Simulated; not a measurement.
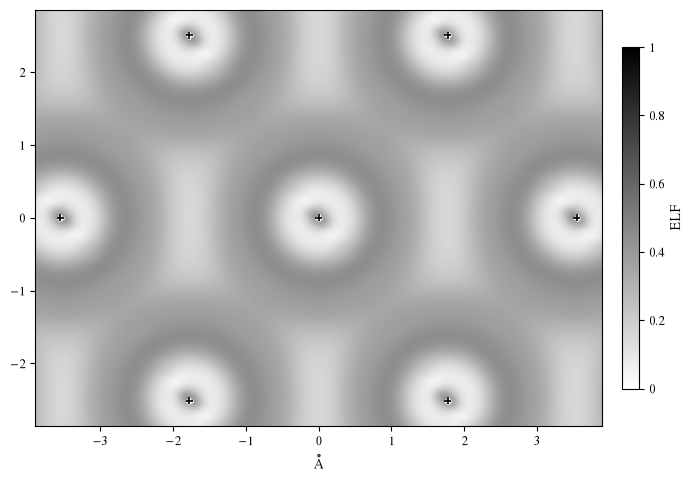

The electron localisation function on a plane through atoms (crosses mark nuclei in the plane).

All numbers below come from DFT PBE, scalar-relativistic, plane waves, PAW.

Candidates:
A. Bi, a = 3.55 Å, b = 3.55 Å, c = 3.55 Å, α = 90.00°, β = 90.00°, γ = 90.00°. Space group Im-3m; a cell that goes back to a database of computed crystals (as listed there, or changed since), not necessarily the ambient phase; computed pressure about 41 GPa in this cell; computed without spin polarisation.
B. Pt, a = 3.97 Å, b = 3.97 Å, c = 3.97 Å, α = 90.00°, β = 90.00°, γ = 90.00°. Space group Fm-3m.
C. Au, a = 4.16 Å, b = 4.16 Å, c = 4.16 Å, α = 90.00°, β = 90.00°, γ = 90.00°. Space group Fm-3m; computed without spin polarisation.

Which candidate gave the map?

Candidate A: Bi on the (011̄) plane of the conventional cell, which holds Bi. Bi–Bi (3.07 Å): the ELF is about 0.35 at the midpoint.

Run times: 3 timed runs behind this (PBE cell relaxation) took 4.9 to 14 s of wall time each, on 1 to 2 threads of various Intel Xeon processors. The hosts were shared, and the program was a development build.
